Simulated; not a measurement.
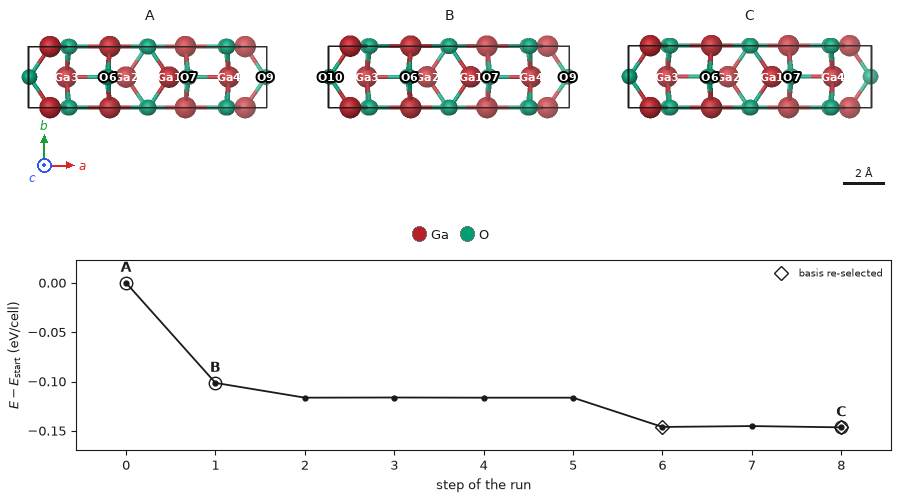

Frames of a relaxation of crystalline Ga$_{2}$O$_{3}$ (built on the measured structure type), marked on the history of the run. Style: ball-and-stick. Shown: the conventional cell (2 times the calculation's cell), along the c axis. Lengths and directions refer to the drawn axes.

Method: DFT, PBE, plane waves, PAW. (plane-wave cutoff 420 eV; k-point mesh 8 × 8 × 4; occupations fermi dirac; smearing width 0.02 eV; no spin polarisation; cell and atoms relaxed; force threshold 0.005 eV/Å)

> Describe the path.

The largest moves relative to the cell, 0.012 Å, are those of O atoms. By element the largest moves are O 0.012 Å, Ga 0.007 Å. The volume changes by +5.0 %, with a 12.214 → 12.452 Å (+2.0 %), b 3.037 → 3.084 Å (+1.5 %), c 5.798 → 5.877 Å (+1.4 %), β 103.8° → 103.7°. Some distances before and after: Ga–O 2.005 → 2.042 Å, Ga–O 2.074 → 2.108 Å, Ga–O 1.863 → 1.895 Å, Ga–O 1.937 → 1.967 Å. The space group stays C2/m (No. 12). Over 6 accepted moves (8 points after the start) the energy falls by 0.146 eV per cell of the calculation. The largest force component goes from 0.2 to 0.0023 eV/Å. The pressure goes from 9.56 to 0.03 GPa. At 2 points the geometry stayed and the basis and grid were re-selected for the new cell (energy shift of 29.7 meV per cell of the calculation at most each time). Cost: 2.6 min on 1 thread of AMD EPYC 7R13 Processor (Zen 3), on a shared host, peak memory 0.75 GiB. Energy changes below include the shifts from bases selected anew. From step 0 to 1: O atoms move most (0.02 Å), volume +2.9 %, energy −0.101 eV per cell of the calculation. From step 1 to 8: volume +2.1 %, energy −45.1 meV per cell of the calculation.

```tsv
step	E − E(0), meV/atom	largest force component, eV/Å	pressure, GPa	volume, Å³/atom	note
0	0.00	0.2048	9.56	10.442	
1	-10.14	0.1307	3.72	10.740	
2	-11.64	0.0226	0.25	10.926	
3	-11.62	0.0117	-0.01	10.938	
4	-11.64	0.0168	0.00	10.935	
5	-11.64	0.0022	0.00	10.935	
6	-14.61	0.0033	0.42	10.935	same geometry, new basis
7	-14.52	0.0022	0.02	10.962	
8	-14.65	0.0023	0.03	10.962	same geometry, new basis
```
